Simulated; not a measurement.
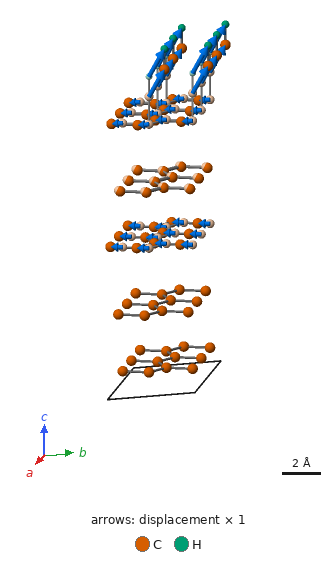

A constrained relaxation of a slab of composition HC₁₁ (cut from the Fmmm phase). The starting structure is drawn faded, the final one solid; blue arrows show the displacements, at their true length.

A ball-and-stick model of the 3 × 2 repeat of the cell, outlined in the plane, without the vacuum, seen slightly off an axis.

Case: CH put at a top C site. The slab is the (0 0 1) face of C with CH on it. 4 atoms are held fixed.

The calculation used DFT PBE+D3(BJ), scalar-relativistic, plane waves, PAW. (plane-wave cutoff 420 eV; k-point mesh 12 × 12 × 1; occupations gaussian; smearing width 0.1 eV; no spin polarisation; dipole correction; atoms relaxed in a fixed cell; force threshold 0.03 eV/Å; at most 70 steps)

What happened in the run?

Answer. The energy falls by 1.993 eV per cell of the calculation in 22 accepted moves (27 points after the start). The largest force component goes from 4.1 to 0.01 eV/Å. The line search rejected the trial steps at points 13, 22, 24 of the run, counted from 0. 2 steps only repeated the SCF at the same geometry. The forces were under the threshold at step 10 (counted from 0), but the run went on from there. The largest move is that of the H atom, 1.76 Å at 28° to the normal (+c side). Largest moves by element: H 1.76 Å, C 1.74 Å. The cell stays as it was. Among the contacts that change: C–C 2.082 → 4.238 Å, C–C 1.520 → 3.438 Å, C–C 2.082 → 3.432 Å, C–H 1.100 → 1.122 Å. Near contacts open: C–C (1.52 → 3.44 Å). Cost: 33 min on 1 thread of Intel(R) Xeon(R) Processor @ 2.50GHz (Skylake/Cascade Lake), on a shared host, peak memory 0.53 GiB.

Limits of the set-up: the periodic images lie only 2.5 Å apart, so the values are limited by the cell's size.
